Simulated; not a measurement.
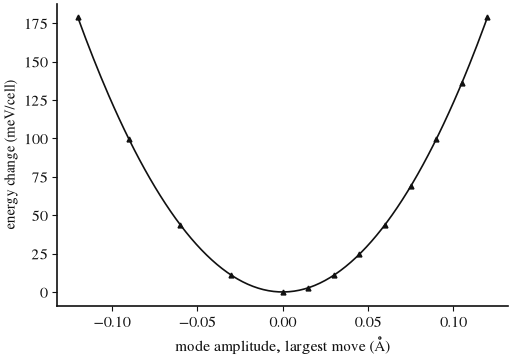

The picture above shows the energy change against mode amplitude for Ag, space group Fm-3m (No. 225).

The given structure:
```yaml
crystal:
  lattice:
    - [0.00000, -2.04310, -2.04310]
    - [0.00000, 2.04310, -2.04310]
    - [4.08620, 0.00000, 0.00000]
  atoms:
    - { symbol: Ag, position: [0.50000, 0.50000, 0.50000] }
    - { symbol: Ag, position: [0.00000, 0.00000, 0.00000] }
```

Displacement pattern for amplitude 1 (x, y, z for each atom, in the order of the cell):
| atom | x | y | z |
| --- | --- | --- | --- |
| Ag1 | 1.00 | 0.00 | 0.00 |
| Ag2 | −1.00 | 0.00 | 0.00 |

How it was computed, with an electronic-structure code: a normal mode of the cell frozen into a crystal at growing amplitude, by plane-wave density functional theory with PAW datasets, free energies less that of the undisturbed cell, pressure positive in compression; scalar-relativistic. Level: PBE, no spin polarisation.

- wave cutoff: 420 eV
- k mesh: 16×16×12
- occupations: Gaussian
- smearing width: 0.15 eV
- k shift: (0, 0, 0) (mesh steps)
- start: as given

The points at mode amplitude −0.09, −0.03, 0.06 and 0.12 follow from computed ones by symmetry.

From this curve and the settings, what does the calculation give for the force along the mode and pressure at the same points?

The force along the mode falls from 3.06 eV/Å at mode amplitude −0.120 Å to −3.06 eV/Å at 0.120 Å, and changes sign near 0.000 Å. The pressure goes from 8.328 GPa at mode amplitude −0.120 Å to 8.328 GPa at 0.120 Å, not monotonically, with a low of 4.648 GPa at 0.000 Å.

```tsv
mode amplitude, largest move (Å)	force along the mode (eV/Å)	pressure (GPa)
-0.120	3.06	8.328
-0.090	2.24	6.714
-0.060	1.47	5.566
-0.030	0.73	4.878
0.000	0.00	4.648
0.015	-0.36	4.706
0.030	-0.73	4.878
0.045	-1.10	5.165
0.060	-1.47	5.566
0.075	-1.85	6.083
0.090	-2.24	6.714
0.105	-2.64	7.462
0.120	-3.06	8.328
```

Limits of the calculation: reference crystal is not relaxed.

Timing: 9 of the runs behind this (PBE single point; inputs of 2 atoms) needed 4.1 to 6.3 s of wall time each (median 4.8 s), on 2 threads of Intel Xeon Platinum 8488C (Sapphire Rapids). Launch command: `dft run input.yaml --threads 2 --pin off --max-ram 5120MiB --backend cpu --events-out ev --progress --plain --runs-dir out`. The hosts were shared with other jobs. The program was a development build.
